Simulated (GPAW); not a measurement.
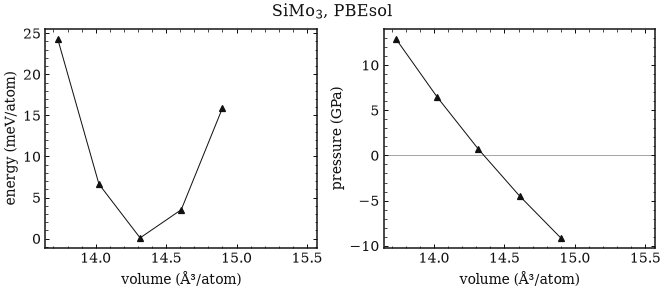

The plot gives the computed energy and pressure against volume for SiMo₃, space group Pm-3n (No. 223).

Cell as given: a = 4.889 Å, b = 4.889 Å, c = 4.889 Å, α = 90.00°, β = 90.00°, γ = 90.00°; 8 atoms.

How it was computed, with GPAW 26.7.0: PAW DFT in plane waves, on a grid or in atomic orbitals, no spin polarisation; energies at scaled volumes of the given cell, shape and fractions fixed, counted from the fit's minimum, third-order Birch-Murnaghan fit. Level: PBEsol.

- k mesh: 6×6×6
- occupations: Fermi–Dirac
- smearing width: 0.05 eV
- potentials: PAW data sets made by gpaw setup for the functional
- wave cutoff: 600 eV
- program settings: basis pw

The points at volume 15.19 Å³/atom and 15.48 Å³/atom are left out of the plot. What values does the calculation give there?

```csv
volume (Å³/atom),energy (meV/atom),pressure (GPa)
15.19,36.29,-13.30
15.48,63.90,-17.05
```

Time and hardware: the PBEsol equation of state behind this (8 atoms in its input) took 22 min of wall time on one thread of Arm Neoverse V1. The host was shared with other jobs, which can slow a run.
